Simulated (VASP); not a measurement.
The VASP input:

POSCAR:
```
TiO2
1.0
    4.5998373239      0.0000000000      0.0000000000
    0.0000000000      4.5998373239      0.0000000000
    0.0000000000      0.0000000000      2.9592135600
Ti O
2 4
Direct
    0.0000000000      0.0000000000      0.5000000000
    0.5000000000      0.5000000000      0.0000000000
    0.3043213200      0.3043213200      0.5000000000
    0.1956786800      0.8043213200      0.0000000000
    0.8043213200      0.1956786800      0.0000000000
    0.6956786800      0.6956786800      0.5000000000
```

INCAR.step1:
```
PREC = Accurate
ENCUT = 520
EDIFF = 1E-6
ISMEAR = -1
SIGMA = 0.05
LREAL = False
LASPH = True
NELM = 60
ALGO = Normal
ISIF = 2
LWAVE = False
LCHARG = True
LMAXMIX = 4
GGA = RP
NBANDS = 33
```

KPOINTS.step1:
```
Automatic mesh
0
Gamma
  6 6 9
```

INCAR.step2:
```
PREC = Accurate
ENCUT = 520
EDIFF = 1E-6
ISMEAR = 0
SIGMA = 0.05
LREAL = False
LASPH = True
NELM = 60
ALGO = Normal
ISIF = 2
LWAVE = False
LCHARG = False
LMAXMIX = 4
GGA = RP
NBANDS = 33
ICHARG = 11
```

KPOINTS.step2:
```
path GXMGZRAZ,XR,MA
15
line-mode
reciprocal
 0.0000000000  0.0000000000  0.0000000000  G
 0.0000000000  0.5000000000  0.0000000000  X

 0.0000000000  0.5000000000  0.0000000000  X
 0.5000000000  0.5000000000  0.0000000000  M

 0.5000000000  0.5000000000  0.0000000000  M
 0.0000000000  0.0000000000  0.0000000000  G

 0.0000000000  0.0000000000  0.0000000000  G
 0.0000000000  0.0000000000  0.5000000000  Z

 0.0000000000  0.0000000000  0.5000000000  Z
 0.0000000000  0.5000000000  0.5000000000  R

 0.0000000000  0.5000000000  0.5000000000  R
 0.5000000000  0.5000000000  0.5000000000  A

 0.5000000000  0.5000000000  0.5000000000  A
 0.0000000000  0.0000000000  0.5000000000  Z

 0.0000000000  0.5000000000  0.0000000000  X
 0.0000000000  0.5000000000  0.5000000000  R

 0.5000000000  0.5000000000  0.0000000000  M
 0.5000000000  0.5000000000  0.5000000000  A
```

System: rutile TiO2, space group P4_2/mnm, 6 atoms in the cell.

Computed with VASP 6.6.1: RPBE, VASP PAW PBE potentials, release 64 (Ti_sv, O), no spin polarisation, no spin-orbit coupling, 6×6×9 k mesh, 520 eV cutoff.

What does the calculation give for the electronic structure? The path is Γ–X–M–Γ–Z–R–A–Z|X–R|M–A.

The bands leave a gap. The gap along this path is 1.88 eV and direct: both edges lie at Γ. At M the lowest conduction band lies only 0.04 eV higher. The top valence level at Γ is a single band, not degenerate (spin aside). The top valence band spans 1.6 eV and the lowest conduction band 1.1 eV. The direct gaps are 2.96 eV at R, 3.28 eV at A and 3.28 eV at X.

The PAW data sets were made with another functional. LDA, GGA and most meta-GGA functionals understate gaps. The cell is a database's computed one.

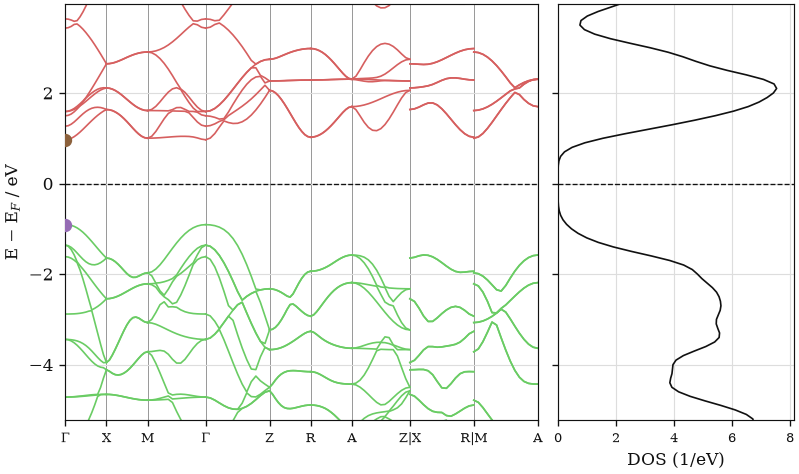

Band structure and density of states. Energies are counted from the Fermi level. The DOS curve is built from the levels of the k mesh with Gaussians 0.55 eV wide, which also blur the band edges; ripples of that width can come from the mesh.

Time and hardware: the RPBE band structure behind this (6 atoms in its input) needed 2.6 min of wall time on one MPI rank of Intel Xeon 6975P-C (Granite Rapids). Command: `mpirun -np 1 vasp_std > vasp.out`. The host was shared with other jobs, which can slow a run.
